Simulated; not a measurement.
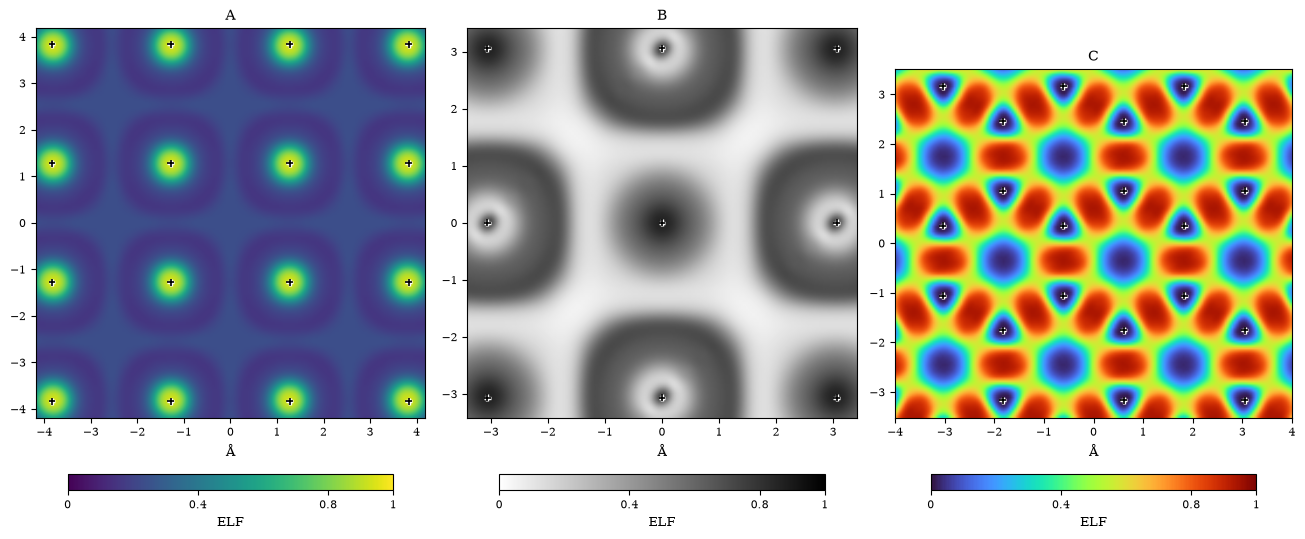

The electron localisation function of 3 systems, each on a plane through atoms (crosses mark nuclei in the plane).

Theory: DFT, PBE, PAW with the program's default frozen-core files, scalar-relativistic.

System 1: AgI, the (010) plane of the conventional cell. Space group Fm-3m.

```
Ag I
1.0
     6.12707    0.00000    0.00000
     0.00000    6.12707    0.00000
     0.00000    0.00000    6.12707
Ag I
4 4
Direct
  0.00000 0.00000 0.00000
  0.50000 0.50000 0.00000
  0.50000 0.00000 0.50000
  0.00000 0.50000 0.50000
  0.50000 0.00000 0.00000
  0.00000 0.50000 0.00000
  0.00000 0.00000 0.50000
  0.50000 0.50000 0.50000
```

System 2: C, the (001) plane of the conventional cell. Space group R-3m; changed on purpose from its base cell (equal xx and yy strain of -1 %, PAW files); computed pressure about 7 GPa in this cell.

```cif
data_structure
_symmetry_space_group_name_H-M 'P 1'
_symmetry_Int_Tables_number 1
_cell_length_a 2.4354
_cell_length_b 2.4354
_cell_length_c 33.4500
_cell_angle_alpha 90.000
_cell_angle_beta 90.000
_cell_angle_gamma 120.000
_cell_volume 171.82
loop_
_atom_site_label
_atom_site_type_symbol
_atom_site_fract_x
_atom_site_fract_y
_atom_site_fract_z
_atom_site_occupancy
C1 C 0.00000 0.00000 0.05000 1
C2 C 0.66667 0.33333 0.38333 1
C3 C 0.33333 0.66667 0.71667 1
C4 C 0.66667 0.33333 0.28333 1
C5 C 0.33333 0.66667 0.61667 1
C6 C 0.00000 0.00000 0.95000 1
C7 C 0.00000 0.00000 0.28300 1
C8 C 0.66667 0.33333 0.61633 1
C9 C 0.33333 0.66667 0.94967 1
C10 C 0.66667 0.33333 0.05033 1
C11 C 0.33333 0.66667 0.38367 1
C12 C 0.00000 0.00000 0.71700 1
```

System 3: Cu, the (001) plane of the conventional cell. Space group I4/mmm; changed on purpose from its base cell (zz strain of +1 %, PAW files); computed without spin polarisation.

Which map belongs to which system?

Answer. Panel A is system 3, Cu: the plane holds Cu. Cu–Cu (2.56 Å): the ELF is about 0.20 at the midpoint: no localised pair shows between them. Panel B is system 1, AgI: the plane holds Ag and I. Ag–I (3.06 Å): the ELF is about 0.30 at the midpoint and 0.15 at its lowest between the atoms. Panel C is system 2, C: the plane holds C. C–C (1.41 Å): the ELF peaks at about 0.95 between the atoms.

Time and hardware: 3 timed runs behind this took 5.1 to 13 s of wall time each, on one thread of Intel Xeon Platinum 8488C (Sapphire Rapids). Launch command of the longest: `dft run input.yaml --threads 1 --pin off --max-ram 4096MiB --backend cpu --events-out ev --progress --plain --runs-dir out`. The hosts were shared with other jobs. The program was a development build.
